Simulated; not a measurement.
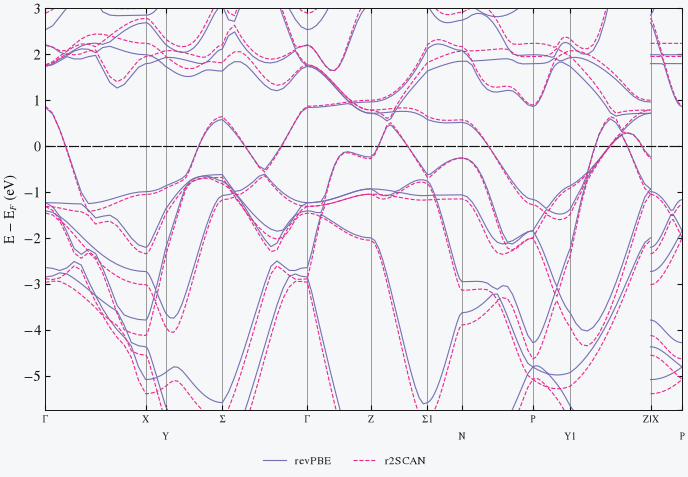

Band structures of TiAl₃, space group I4/mmm (No. 139), 4 atoms in the primitive cell (a = 3.822 Å, c = 8.561 Å (tetragonal axes)), by two methods on the same cell. Each is counted from its own Fermi level.

Question: How do the methods compare?

Answer: Both give a metal. Levels within 1 eV of the Fermi level in either run differ by 0.05 eV on average and by 0.13 eV at most (between Y1 and Z). Filled levels 1 to 5 eV under it lie 0.17 eV higher on average in revPBE than in r2SCAN.

Settings. revPBE: built-in PAW, no spin polarisation, no spin-orbit coupling, 10×10×10 k mesh, 420 eV cutoff, Fermi-Dirac smearing of 0.05 eV. r2SCAN: built-in PAW, no spin polarisation, no spin-orbit coupling, 10×10×10 k mesh, 500 eV cutoff, Fermi-Dirac smearing of 0.05 eV.

In reduced coordinates of the cell that was run, X is (0, 0, 0.5), Y is (−0.1, 0.1, 0.5), Σ is (−0.3, 0.3, 0.3), Z is (0.5, 0.5, −0.5), Σ1 is (0.3, 0.7, −0.3), N is (0, 0.5, 0), P is (0.25, 0.25, 0.25) and Y1 is (0.5, 0.5, −0.1). Bands are joined in order of energy. The cell is at 0 GPa in r2SCAN and 4 GPa in revPBE. The PAW data sets were made with another functional. The cell comes from a database of computed structures, and whether it is the stable form of this composition wasn't checked.

Wall times with 4 atoms in the input: revPBE band structure, 7.6 s; r2SCAN band structure, 15 s. They ran on one thread of Intel Xeon at 2.3 GHz. Launch command: `dft run input.yaml --threads 1 --pin off --max-ram 3584MiB --backend cpu --events-out ev --progress --plain --runs-dir out`. The times give a sense of scale, and aren't a controlled comparison. The hosts were shared, and the program was a development build.
